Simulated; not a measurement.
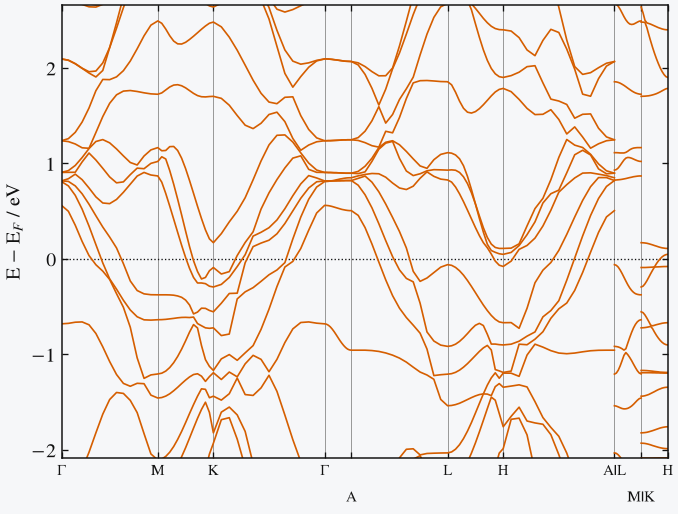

Band structure. Energies are counted from the Fermi level.

**Which of these calculations gave it?**
A. Ti₃Al, space group P-6m2 (No. 187), 4 atoms in the cell (a = 2.928 Å, c = 9.134 Å (hexagonal axes)); PBEsol
B. La₃AlN, space group Cmmm (No. 65), 5 atoms in the primitive cell (a = 5.10 Å, b = 5.10 Å, c = 5.10 Å, α = 90.00°, β = 90.00°, γ = 92.29°); PBEsol
C. Al₂O₃, space group P-6m2, 5 atoms in the cell (a = 2.884 Å, c = 9.337 Å (hexagonal axes)); PBE
D. rocksalt ZrS, space group Fm-3m, 2 atoms in the primitive cell (cubic a = 5.250 Å); PBE

A. A metal: 5 bands cross the Fermi level along this path. At K the nearest levels lie 0.09 eV below and 0.17 eV above the Fermi level. A hexagonal (primitive) lattice: the path Γ–M–K–Γ–A–L–H–A|L–M|K–H runs through the special points of its Brillouin zone.

Computed with an electronic-structure code: PBEsol, built-in PAW, no spin polarisation, no spin-orbit coupling, 9×9×3 k mesh, 420 eV cutoff, Fermi-Dirac smearing of 0.05 eV.

The PAW data sets were made with another functional. The k mesh is thin for a metal, so its Fermi level is uncertain. The cell is under a strain of −1 % (uniaxial). The cell comes from a database of computed structures, and whether it is the stable form of this composition wasn't checked.

Wall times: PBE band structure (2 runs, 2 to 5 atoms), 0.91 to 6.4 s each; PBEsol band structure (2 runs, 4 to 5 atoms), 3 to 5.2 s each. They ran on 2 threads of various AMD EPYC, Arm Neoverse and Intel Xeon processors. The times give a sense of scale, and aren't a controlled comparison. The hosts were shared, and the program was a development build.
